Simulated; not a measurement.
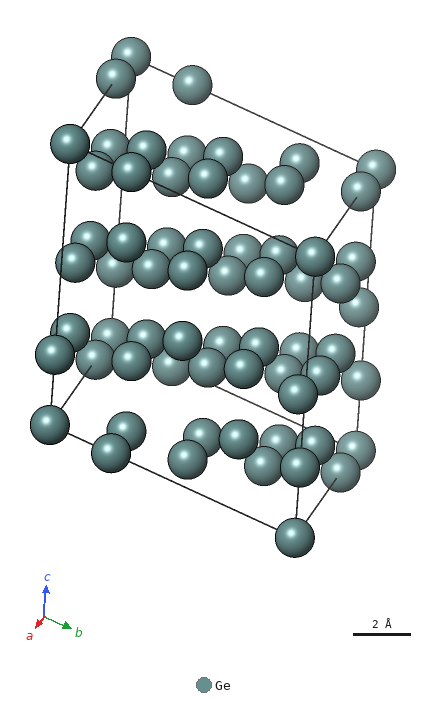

**Figure 1.** The structure as given in the input (spheres-only view of the cell of the calculation, seen slightly off an axis).

**Ge: geometry relaxation (part 1 of 3)**

System: Ge (defect cell, 33 atoms in the cell).
Method: DFT PBE, scalar-relativistic, plane waves, PAW, no spin polarisation.

The structure derives from an entry of the Crystallography Open Database.

Log:
```
Engine: dft, x86_64-unknown-linux-gnu
Pseudopotentials: kind: paw
Pseudopotential: Ge, paw, valence charge 14, recommended cutoff 420 eV (normal), Ge.paw
Functional definition: PBE
  parameter kappa = 0.804
  parameter beta = 0.06672455060314922
  exchange = pbe_x(kappa = kappa, mu = beta*pi^2/3)
  correlation = pbe_c(beta = beta)
Crystal: 33 atoms, lattice volume = 764.839 Å³
Basis set: ecut = 420 eV, 14915 PW (Γ), exchange–correlation on 144×144×144 points (8 copies of the dense FFT grid, shifted against one another)
Bands: 278, of which v1, the nominal top of the filled ones, is band 231 counted from 1 (230 counted from 0)
Symmetry: 1 space group operations
Space group: P1 (ITA 1), of the structure as read, at distance tolerance 9.1e-5 Å
k-points: 14 of 27 (time reversal used)
Non-local potential: Ge, projectors of the file, l = 0: 2, l = 1: 2, l = 2: 3, l = 3: 1
PAW form: soft (Blöchl's): semilocal exchange-correlation on the pseudo side does not see the compensation charge
PAW one-centre angular grid: Ge, 590 points (default); XC on 64 Gauss nodes
Initial density: superposition of atomic densities (neutral atoms: chi_scale 0, normalization atom), corrected by the library's trained network
Initial wavefunctions: pseudopotential atomic-orbital guess
Functional: x = pbe(κ = 0.804, μ = 0.2195149727645171), c = pbe(β = 0.06672455060314922)
SCF iter   1: F=—  HF=-141730.342701 eV  |F-HF|=—  |Δ(HF+E_count)|=         —  Δρ=2.07e-3  dr2=4.73e-2  ethr=1.77e-3  ⟨swp⟩=5.9  Hψ=13803  notcnv=0  defer=3
preconditioner: auto → LDOS  [metal: Δε(μ)=0.024 eV  Ē_g=22.310 eV  σ=0.100 eV  W_gap=0.13  n_scr=200 (ndim 8)  ℏωp=28.9 eV  f_vac=0.086  D(μ)=10.41/eV (n_scr^D=54)  β→1.0]
SCF iter   2: F=—  HF=-141730.337188 eV  |F-HF|=—  |Δ(HF+E_count)|=   5.51e-3  Δρ=1.46e-3  dr2=1.26e-2  ethr=1.02e-5  ⟨swp⟩=2.0  Hψ=7721  notcnv=0  defer=11
SCF iter   3: F=—  HF=-141730.327812 eV  |F-HF|=—  |Δ(HF+E_count)|=   9.38e-3  Δρ=4.76e-4  dr2=2.35e-3  ethr=2.72e-6  ⟨swp⟩=2.0  Hψ=6624  notcnv=0  defer=11
SCF iter   4: F=—  HF=-141730.326703 eV  |F-HF|=—  |Δ(HF+E_count)|=   1.11e-3  Δρ=1.92e-4  dr2=7.01e-4  ethr=5.08e-7  ⟨swp⟩=2.0  Hψ=6622  notcnv=0  defer=11
SCF iter   5: F=—  HF=-141730.326606 eV  |F-HF|=—  |Δ(HF+E_count)|=   9.71e-5  Δρ=7.81e-5  dr2=1.32e-4  ethr=1.52e-7  ⟨swp⟩=2.0  Hψ=6640  notcnv=0  defer=11
SCF iter   6: F=—  HF=-141730.326577 eV  |F-HF|=—  |Δ(HF+E_count)|=   2.88e-5  Δρ=2.77e-5  dr2=2.06e-5  ethr=2.85e-8  ⟨swp⟩=2.0  Hψ=6640  notcnv=0  defer=11
SCF iter   7: F=-141730.326573 eV  HF=-141730.326574 eV  |F-HF|=1.02e-6  |Δ(HF+E_count)|=   3.10e-6  Δρ=1.03e-5  dr2=1.71e-6  ethr=2.16e-9  ⟨swp⟩=14.5  Hψ=37771  notcnv=0
SCF 1 converged in 7 iterations: F = -141730.326573 eV  dr2 = 1.71e-6
  greatest PAW one-centre occupation: 0.998 electrons in one spin orbital (limit 2), on the Ge atom at site 32 (counted from 0), in its partial waves of l = 2
relax step   1: F+E_penalty+E_count = -141730.32657269 eV  Δ(F+E_penalty+E_count) = +0.000e0 eV  max|allowed force component| = 2.108e0 eV/Å  Δτ_max = 0.0000 Å  (7 SCF iters, dr2 threshold 1.00e-5 eV, accepted)
Initial density: handed on by an earlier stage of this run
Initial wavefunctions: those handed on with the density
iter 1 solved again at ethr=4.32e-5 eV; its pass at ethr=3.10e-3 eV (dr2=2.00e-1 eV) is discarded
SCF iter   1: F=—  HF=-141731.047152 eV  |F-HF|=—  |Δ(HF+E_count)|=         —  Δρ=4.97e-3  dr2=1.90e-1  ethr=4.32e-5  ⟨swp⟩=1.5  Hψ=11698  notcnv=0  defer=379
preconditioner: auto → LDOS  [metal: Δε(μ)=0.007 eV  Ē_g=22.288 eV  σ=0.100 eV  W_gap=0.04  n_scr=200 (ndim 8)  ℏωp=28.9 eV  f_vac=0.071  D(μ)=11.88/eV (n_scr^D=54)  β→1.0]
SCF iter   2: F=—  HF=-141731.037185 eV  |F-HF|=—  |Δ(HF+E_count)|=   9.97e-3  Δρ=1.26e-3  dr2=2.36e-2  ethr=4.11e-5  ⟨swp⟩=2.0  Hψ=4420  notcnv=0  defer=379
SCF iter   3: F=—  HF=-141731.034552 eV  |F-HF|=—  |Δ(HF+E_count)|=   2.63e-3  Δρ=7.51e-4  dr2=1.67e-2  ethr=5.11e-6  ⟨swp⟩=2.0  Hψ=6709  notcnv=0  defer=379
SCF iter   4: F=—  HF=-141731.031498 eV  |F-HF|=—  |Δ(HF+E_count)|=   3.05e-3  Δρ=3.01e-4  dr2=2.29e-3  ethr=3.62e-6  ⟨swp⟩=2.0  Hψ=7100  notcnv=0  defer=426
SCF iter   5: F=—  HF=-141731.031169 eV  |F-HF|=—  |Δ(HF+E_count)|=   3.29e-4  Δρ=1.15e-4  dr2=1.12e-4  ethr=4.95e-7  ⟨swp⟩=2.0  Hψ=6671  notcnv=0  defer=426
SCF iter   6: F=-141731.031097 eV  HF=-141731.031107 eV  |F-HF|=9.89e-6  |Δ(HF+E_count)|=   6.19e-5  Δρ=3.47e-5  dr2=1.33e-5  ethr=2.16e-8  ⟨swp⟩=12.2  Hψ=32520  notcnv=0
SCF 2 converged in 6 iterations: F = -141731.031097 eV  dr2 = 1.33e-5
relax step   2: F+E_penalty+E_count = -141731.03109704 eV  Δ(F+E_penalty+E_count) = -7.045e-1 eV  max|allowed force component| = 6.293e-1 eV/Å  Δτ_max = 0.1126 Å  (6 SCF iters, dr2 threshold 1.00e-4 eV, accepted)
SCF iter   1: F=—  HF=-141731.105258 eV  |F-HF|=—  |Δ(HF+E_count)|=         —  Δρ=1.53e-3  dr2=1.91e-2  ethr=4.49e-5  ⟨swp⟩=3.1  Hψ=8183  notcnv=0  defer=479
preconditioner: auto → LDOS  [metal: Δε(μ)=0.001 eV  Ē_g=22.282 eV  σ=0.100 eV  W_gap=0.01  n_scr=200 (ndim 8)  ℏωp=28.9 eV  f_vac=0.071  D(μ)=12.89/eV (n_scr^D=78)  β→1.0]
SCF iter   2: F=—  HF=-141731.103204 eV  |F-HF|=—  |Δ(HF+E_count)|=   2.05e-3  Δρ=4.02e-4  dr2=2.46e-3  ethr=4.13e-6  ⟨swp⟩=2.0  Hψ=7653  notcnv=0  defer=479
SCF iter   3: F=—  HF=-141731.102833 eV  |F-HF|=—  |Δ(HF+E_count)|=   3.71e-4  Δρ=2.08e-4  dr2=1.19e-3  ethr=5.33e-7  ⟨swp⟩=2.0  Hψ=6665  notcnv=0  defer=479
SCF iter   4: F=—  HF=-141731.102621 eV  |F-HF|=—  |Δ(HF+E_count)|=   2.12e-4  Δρ=8.69e-5  dr2=2.65e-4  ethr=2.58e-7  ⟨swp⟩=2.0  Hψ=6658  notcnv=0  defer=479
SCF iter   5: F=—  HF=-141731.102585 eV  |F-HF|=—  |Δ(HF+E_count)|=   3.59e-5  Δρ=4.03e-5  dr2=2.48e-5  ethr=5.73e-8  ⟨swp⟩=2.0  Hψ=4161  notcnv=0  defer=479
SCF iter   6: F=-141731.102576 eV  HF=-141731.102577 eV  |F-HF|=9.88e-7  |Δ(HF+E_count)|=   8.25e-6  Δρ=1.05e-5  dr2=1.05e-6  ethr=5.36e-9  ⟨swp⟩=15.0  Hψ=37411  notcnv=0
SCF 3 converged in 6 iterations: F = -141731.102576 eV  dr2 = 1.05e-6
relax step   3: F+E_penalty+E_count = -141731.10257552 eV  Δ(F+E_penalty+E_count) = -7.148e-2 eV  max|allowed force component| = 2.285e-1 eV/Å  Δτ_max = 0.0596 Å  (6 SCF iters, dr2 threshold 2.47e-5 eV, accepted)
SCF iter   1: F=—  HF=-141731.130957 eV  |F-HF|=—  |Δ(HF+E_count)|=         —  Δρ=1.57e-3  dr2=1.53e-2  ethr=7.79e-5  ⟨swp⟩=4.1  Hψ=9128  notcnv=0  defer=468
preconditioner: auto → LDOS  [metal: Δε(μ)=0.023 eV  Ē_g=22.279 eV  σ=0.100 eV  W_gap=0.13  n_scr=200 (ndim 8)  ℏωp=28.9 eV  f_vac=0.071  D(μ)=13.40/eV (n_scr^D=78)  β→1.0]
SCF iter   2: F=—  HF=-141731.130068 eV  |F-HF|=—  |Δ(HF+E_count)|=   8.89e-4  Δρ=3.68e-4  dr2=1.68e-3  ethr=3.30e-6  ⟨swp⟩=2.0  Hψ=7723  notcnv=0  defer=469
SCF iter   3: F=—  HF=-141731.129500 eV  |F-HF|=—  |Δ(HF+E_count)|=   5.68e-4  Δρ=1.37e-4  dr2=3.24e-4  ethr=3.64e-7  ⟨swp⟩=2.0  Hψ=6676  notcnv=0  defer=469
SCF iter   4: F=—  HF=-141731.129429 eV  |F-HF|=—  |Δ(HF+E_count)|=   7.15e-5  Δρ=3.72e-5  dr2=2.22e-5  ethr=7.02e-8  ⟨swp⟩=2.0  Hψ=6585  notcnv=0  defer=469
SCF iter   5: F=-141731.129423 eV  HF=-141731.129427 eV  |F-HF|=3.72e-6  |Δ(HF+E_count)|=   2.27e-6  Δρ=1.43e-5  dr2=4.43e-6  ethr=1.01e-9  ⟨swp⟩=14.9  Hψ=38351  notcnv=0
SCF 4 converged in 5 iterations: F = -141731.129423 eV  dr2 = 4.43e-6
relax step   4: F+E_penalty+E_count = -141731.12942282 eV  Δ(F+E_penalty+E_count) = -2.685e-2 eV  max|allowed force component| = 1.532e-2 eV/Å  Δτ_max = 0.1285 Å  (5 SCF iters, dr2 threshold 4.65e-6 eV, accepted)
iter 1 solved again at ethr=9.59e-10 eV; its pass at ethr=3.10e-3 eV (dr2=4.43e-6 eV) is discarded
SCF iter   1: F=—  HF=-141731.129443 eV  |F-HF|=—  |Δ(HF+E_count)|=         —  Δρ=1.43e-5  dr2=4.43e-6  ethr=9.59e-10  ⟨swp⟩=1.0  Hψ=9073  notcnv=0
preconditioner: auto → LDOS  [metal: Δε(μ)=0.024 eV  Ē_g=22.275 eV  σ=0.100 eV  W_gap=0.13  n_scr=200 (ndim 8)  ℏωp=28.9 eV  f_vac=0.071  D(μ)=13.41/eV (n_scr^D=78)  β→1.0]
SCF iter   2: F=—  HF=-141731.129427 eV  |F-HF|=—  |Δ(HF+E_count)|=   1.70e-5  Δρ=9.97e-6  dr2=1.72e-6  ethr=9.59e-10  ⟨swp⟩=2.0  Hψ=6671  notcnv=0
SCF iter   3: F=—  HF=-141731.129426 eV  |F-HF|=—  |Δ(HF+E_count)|=   4.44e-7  Δρ=5.66e-6  dr2=8.09e-7  ethr=3.72e-10  ⟨swp⟩=2.0  Hψ=6655  notcnv=0
SCF iter   4: F=—  HF=-141731.129426 eV  |F-HF|=—  |Δ(HF+E_count)|=   1.34e-7  Δρ=2.85e-6  dr2=2.10e-7  ethr=1.75e-10  ⟨swp⟩=2.0  Hψ=6671  notcnv=0
SCF iter   5: F=-141731.129426 eV  HF=-141731.129426 eV  |F-HF|=1.59e-8  |Δ(HF+E_count)|=   3.87e-8  Δρ=7.49e-7  dr2=1.71e-8  ethr=2.16e-11  ⟨swp⟩=8.0  Hψ=22213  notcnv=0
SCF 5 converged in 5 iterations: F = -141731.129426 eV  dr2 = 1.71e-8
relax step   5: F+E_penalty+E_count = -141731.12942589 eV  Δ(F+E_penalty+E_count) = -3.072e-6 eV  max|allowed force component| = 1.550e-2 eV/Å  Δτ_max = 0.0000 Å  (5 SCF iters, accepted)
```

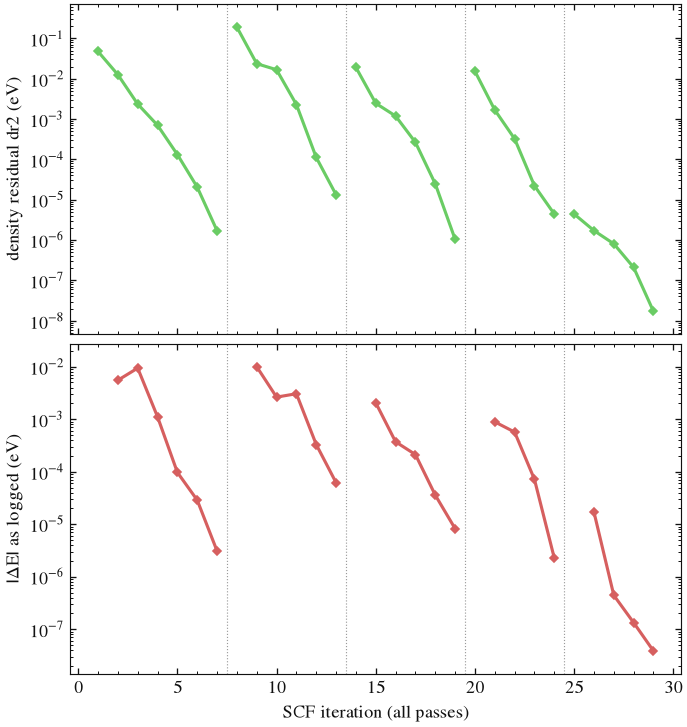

**Figure 2.** Convergence of the self-consistent field: density residual dr2 and size of the energy change against the SCF iteration. The dotted lines part the SCF passes of the relaxation: geometry steps, rejected trials and re-solves on a re-selected basis. The 5 passes take 5 to 7 iterations each, 29 in all.

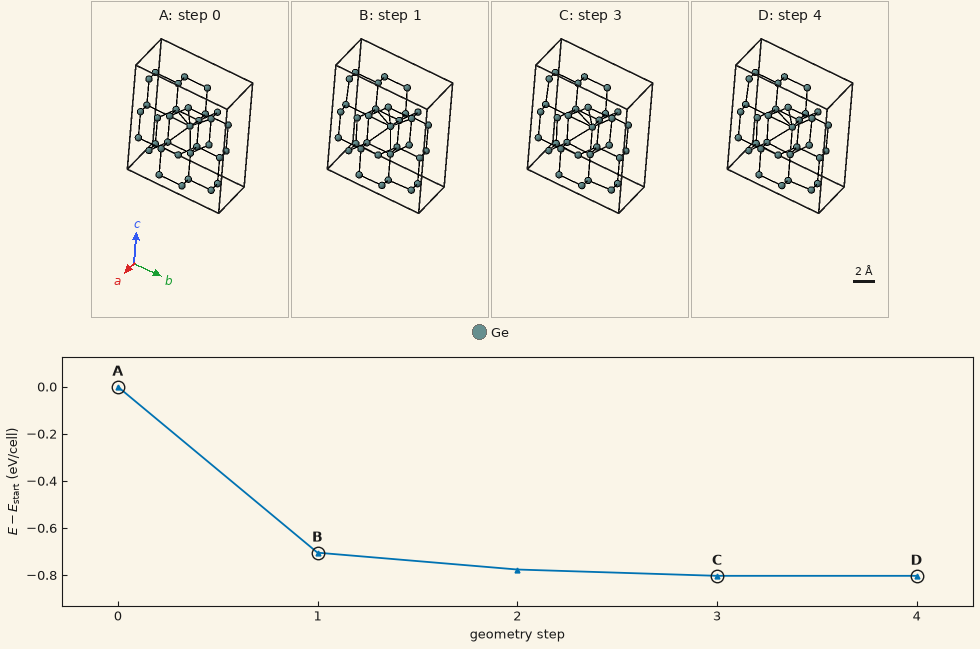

**Figure 3.** Frames of the relaxation (ball-and-stick view of the cell of the calculation (origin shifted), seen slightly off an axis) above the curves, on which the letters mark them (the first geometry is step 0 here and step 1 in the log).

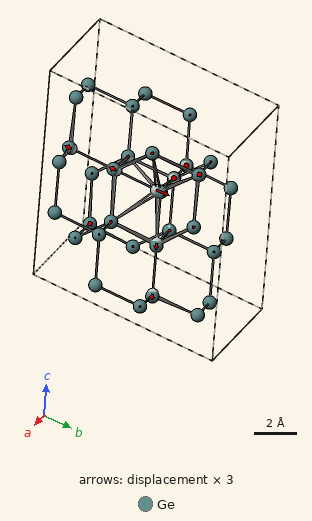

**Figure 4.** Start (faint) and end (solid) with the displacements as red arrows, magnified 3 times (ball-and-stick view of the cell of the calculation (origin shifted), seen slightly off an axis). The energy falls by 0.803 eV per cell of the calculation in 4 geometry steps. Largest force component: 2.1 eV/Å at the start, 0.016 eV/Å at the end. The largest move is that of Ge33, 0.25 Å. The lattice vectors keep their values. Among the contacts that change: Ge30–Ge33 2.244 → 2.626 Å, Ge2–Ge33 2.676 → 2.930 Å, Ge11–Ge33 2.747 → 2.933 Å, Ge12–Ge33 2.808 → 2.934 Å. Among the angles that change: Ge30–Ge11–Ge33 50.4° → 56.5°, Ge9–Ge27–Ge33 74.9° → 68.9°, Ge16–Ge27–Ge33 174.4° → 179.8°. (Atoms are counted from 1 in the order of the input.)

```
SCF converged after 5 iterations
Free energy (F): -141731.129426 eV
Harris-Foulkes:  -141731.129426 eV  (|F-HF|=1.59e-8)
Internal energy: -141731.062383 eV  (E = F + TS)
E sigma→0 (E₀):  -141731.095905 eV
Entropy (-TS):   -0.067043 eV (-2.032 meV/atom)
Fermi energy:    8.803378 eV
--- Per-component energies (eV) ---
  E_band       = -5046.854201
  E_kinetic    = 3668.707466
  E_local      = -82274.676380  (includes V_loc(G=0)·N_el)
  E_nonlocal   = 13790.134912
  E_hartree    = 36090.820985
  E_xc         = -2492.041381
  E_vxc        = -2128.718489  (∫ρ·V_xc dr)
  E_paw        = -66632.396198  (= ΣΔE_a)
  E_vpaw       = -10283.956797  (= ΣTr[D̂ρ^β])
  E_aug_tail   = 0.011368  (compensation charges beyond the density's cutoff)
  E_ewald      = -43881.623155
  E_smearing   = -0.067043  (= −TS)
  E_closure    = -0.000000  (closes the sum)
  Σ components = -141731.129426   (vs F -141731.129426, Δ=0.00e0)
--- Forces (eV/Å), atoms counted from 1 ---
  atom   1  Ge     0.00087544     0.00161852    -0.00102879
  atom   2  Ge     0.00026103     0.00056609    -0.01214306
  atom   3  Ge     0.00095645    -0.00446071    -0.00052183
  atom   4  Ge     0.00172520    -0.00087735    -0.00046509
  atom   5  Ge    -0.00523825     0.00269071     0.00328877
  atom   6  Ge     0.00095556     0.00106352     0.00407896
  atom   7  Ge    -0.00074652     0.00225231     0.00180612
  atom   8  Ge    -0.00266808     0.00103575     0.00138468
  atom   9  Ge     0.00015423    -0.00095957     0.01488930
  atom  10  Ge     0.00409002     0.00091826     0.00239387
  atom  11  Ge    -0.00067689     0.01234250    -0.00040730
  atom  12  Ge    -0.01442764     0.00075351     0.00030162
  atom  13  Ge    -0.00068751    -0.00130477     0.00174864
  atom  14  Ge     0.00179816     0.00045898    -0.00379238
  atom  15  Ge    -0.00089254    -0.00797091     0.00053694
  atom  16  Ge    -0.00403555    -0.00451924     0.00187735
  atom  17  Ge     0.00690798     0.00498916    -0.00291616
  atom  18  Ge     0.01296941    -0.00757494    -0.00228072
  atom  19  Ge    -0.00204781    -0.00003185    -0.00033189
  atom  20  Ge     0.00053415    -0.00000404    -0.00330411
  atom  21  Ge     0.00416568    -0.00338905     0.00080463
  atom  22  Ge    -0.00442753    -0.00158685     0.00022575
  atom  23  Ge    -0.00177174    -0.00330195    -0.00138423
  atom  24  Ge     0.00277179     0.00426486    -0.00002017
  atom  25  Ge    -0.00416307     0.00258760    -0.00004721
  atom  26  Ge     0.00207189    -0.00576301     0.00386251
  atom  27  Ge     0.01550239     0.00504985     0.00479930
  atom  28  Ge    -0.00562084    -0.01240526     0.00697338
  atom  29  Ge     0.00105091     0.00374841     0.00128740
  atom  30  Ge    -0.00785213     0.01018014    -0.00963972
  atom  31  Ge    -0.00554906    -0.00348947    -0.00191302
  atom  32  Ge     0.00550212    -0.00188463     0.00281119
  atom  33  Ge    -0.00148954     0.00500625    -0.01287851
  max |Σ_I F_I| component: 3.77e-6 eV/Å
--- Band table (eV; the first three rows and the last of 14) ---
```

A run of the PBE relaxation behind this (33 atoms in its input) needed 13 min of wall time on 4 threads of Intel Xeon Platinum 8259CL (Skylake/Cascade Lake), with a peak memory of 5 GiB. Launch command: `dft run input.yaml --threads 4 --pin off --max-ram 10240MiB --backend cpu --events-out ev --progress --plain --runs-dir out`. The host was shared with other jobs. The program was a development build.
